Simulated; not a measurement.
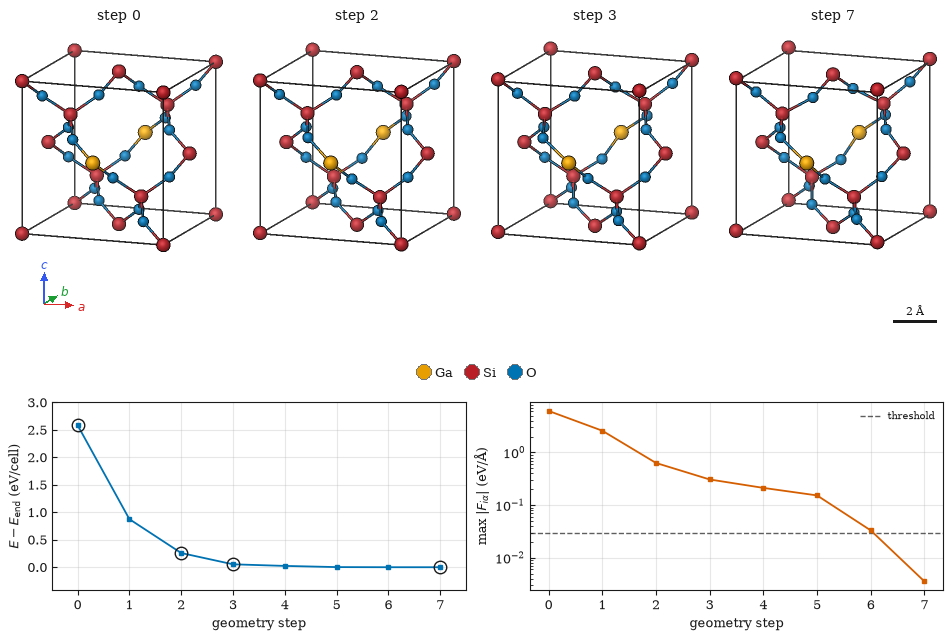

Frames of a relaxation of a defect cell of composition GaSi7O16, marked on the history of the run. Style: ball-and-stick. Shown: the cell of the calculation, slightly off an axis.

Level of theory: DFT PBE, scalar-relativistic, plane waves, PAW. (plane-wave cutoff 420 eV; k-point mesh 2 × 2 × 2; occupations gaussian; smearing width 0.02 eV; mesh shifted by (0.5, 0.5, 0.5); collinear spin; atoms relaxed in a fixed cell; force threshold 0.03 eV/Å; at most 40 steps)

**What happens along the run?**

The energy falls by 2.588 eV per cell of the calculation in 7 geometry steps. Largest force component: 6.1 eV/Å at the start, 0.0036 eV/Å at the end. The largest moves, 0.32 Å, are those of O atoms. Largest moves by element: O 0.32 Å, Si 0.14 Å. Ga stays in place. The cell doesn't change. Among the contacts that change: Ga–O 1.626 → 1.831 Å, O–Si 1.626 → 1.613 Å. Among the angles between lasting bonds that change: Ga–O–Si 146.8° → 131.5°, Si–O–Si 146.8° → 152.8°, Si–O–Si 146.8° → 142.2°. Cost: 22 s on 8 threads of Arm Neoverse V2, on a shared host, peak memory 0.72 GiB. From step 0 to 2: O atoms move most (0.16 Å), energy −2.329 eV per cell of the calculation. From step 2 to 3: O atoms move most (0.17 Å), energy −0.206 eV per cell of the calculation. From step 3 to 7: O atoms move most (0.11 Å), energy −53.3 meV per cell of the calculation.

Limits of the set-up: the periodic images lie only 7.1 Å apart, so the values are limited by the cell's size.
